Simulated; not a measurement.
Here is a crystal structure:

```xyz
4
Lattice="3.8250 0.0000 0.0000 0.0000 3.8250 0.0000 0.0000 0.0000 5.5716" Properties=species:S:1:pos:R:3 pbc="T T T"
Zn    0.0000    0.0000    0.0000
S     0.0000    1.9125    1.3929
Zn    1.9125    1.9125    2.7858
S     1.9125    0.0000    4.1787
```

> Say what kind of structure these coordinates give.

Formula: ZnS. Space group: I-4m2 (No. 119). Lattice: body-centred tetragonal. Content of the cell: 2 Zn, 2 S (Z = 2). Each Zn atom is coordinated by four S in a tetrahedral arrangement at 2.37 Å. About every S there are four Zn in a tetrahedral arrangement at 2.37 Å. The bonds build a three-dimensional framework.

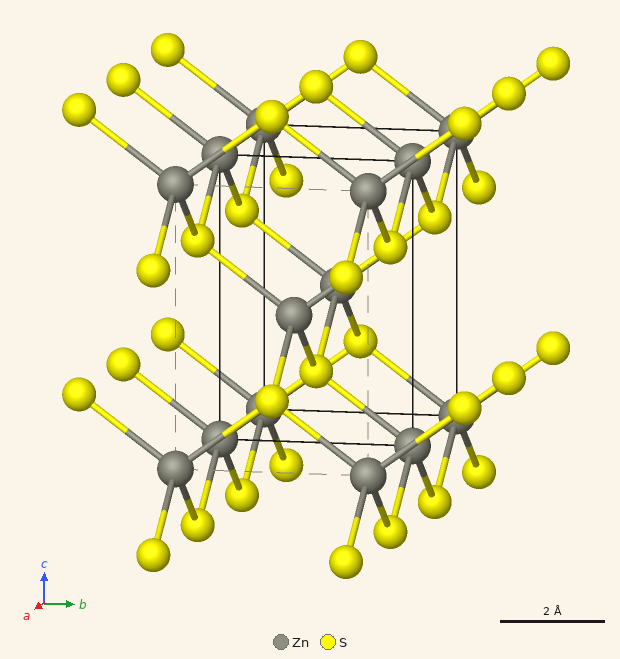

A ball-and-stick rendering, viewed slightly off an axis. The picture spans 2×1×1 cells, one conventional unit cell being drawn with solid lines. A few atoms beyond the faces are included. Colours: zinc grey, sulfur yellow.

The cell started as a structure as deposited in the Crystallography Open Database. The cell was then strained or its atoms displaced on purpose. It was run through an electronic-structure code as a DFT input.

At this level of theory the cell isn't at rest (stretched, at -4 GPa), so its distances can differ from those at equilibrium, the more so the softer the solid.

The run behind this (2 atoms in its input) needed 25 s (wall time) on one thread of Arm Neoverse V2, with a peak memory of 0.35 GiB. Launch command: `dft run input.yaml --threads 1 --pin off --max-ram 3072MiB --backend cpu --events-out ev --progress --plain --runs-dir out`. The host was shared, and the program was a development build.
